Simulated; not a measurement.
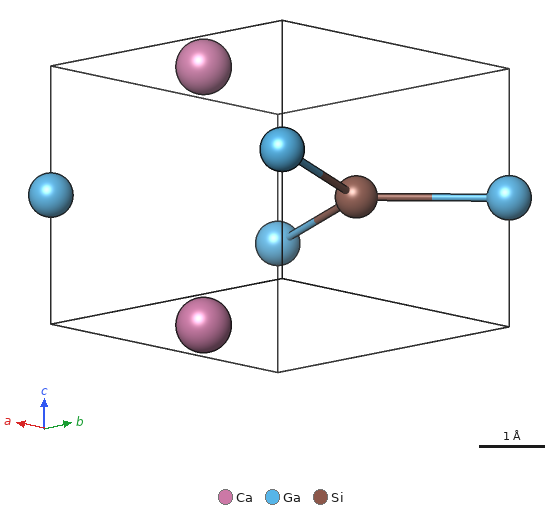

Normal modes of solid CaGaSi, at the zone centre. A ball-and-stick model of the cell of the calculation, seen from a free direction. Only the shorter bonds are drawn.

The calculation used DFT PBEsol, scalar-relativistic, plane waves, PAW.

Input file:
```yaml
crystal:
  lattice:
    - [4.1055795331, 0.0, 0.0]
    - [-2.0527897666, 3.5555361729, 0.0]
    - [0.0, 0.0, 4.2862023592]
  atoms:
    - { symbol: Ca, position: [0.6666666667, 0.3333333333, 0.0] }
    - { symbol: Ga, position: [0.0, 0.0, 0.5] }
    - { symbol: Si, position: [0.3333333333, 0.6666666667, 0.5] }
basis:
  ecutwfc: 420
kpoints:
  mp_grid: { grid: [12, 12, 10] }
hamiltonian:
  xc: pbesol
scf:
  occupations: { method: fermi_dirac, width: 0.15 }
output:
  eigenvalues: true
phonons:
  method: dfpt
  eigenvectors: true
```

Run as
```bash
dft run input.yaml --threads 1 --pin off --max-ram 3072MiB --backend cpu --events-out ev --progress --plain --runs-dir out
```

The frequencies depend somewhat on the k-mesh and the smearing.

**List the optical modes.**

The calculation's cell holds 3 atoms, so there are 6 optical modes, in 4 levels. The optical modes span 2A₂″ + 2E′. No level is unstable.

| level | symmetry | frequency (cm⁻¹) | activity |
| --- | --- | --- | --- |
| 1 | A₂″ | 35 | infrared-active |
| 2 | E′ | 176 | infrared- and Raman-active |
| 3 | A₂″ | 208 | infrared-active |
| 4 | E′ | 386 | infrared- and Raman-active |

The crystal is a metal, so free carriers screen the infrared response.

The displacement patterns (one member of each degenerate set):

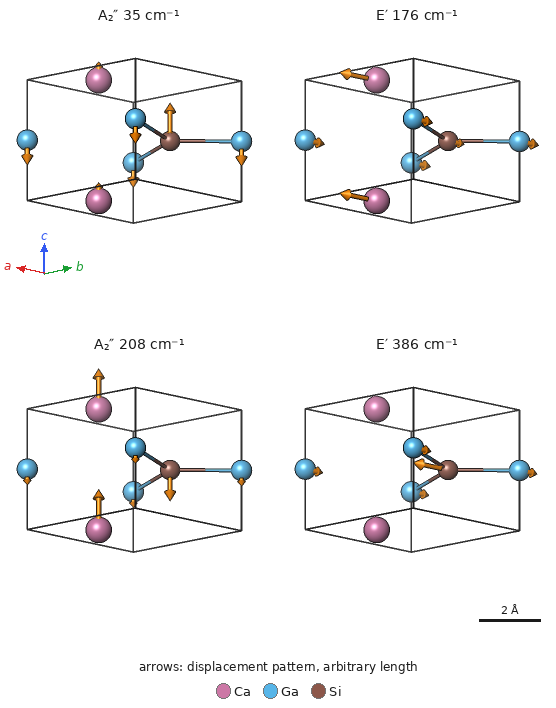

The PBEsol phonon run behind this took 5.7 min of wall time on one thread of Arm Neoverse N1, with a peak memory of 1.1 GiB. The host was shared, so the time is rough. The program was a development build.
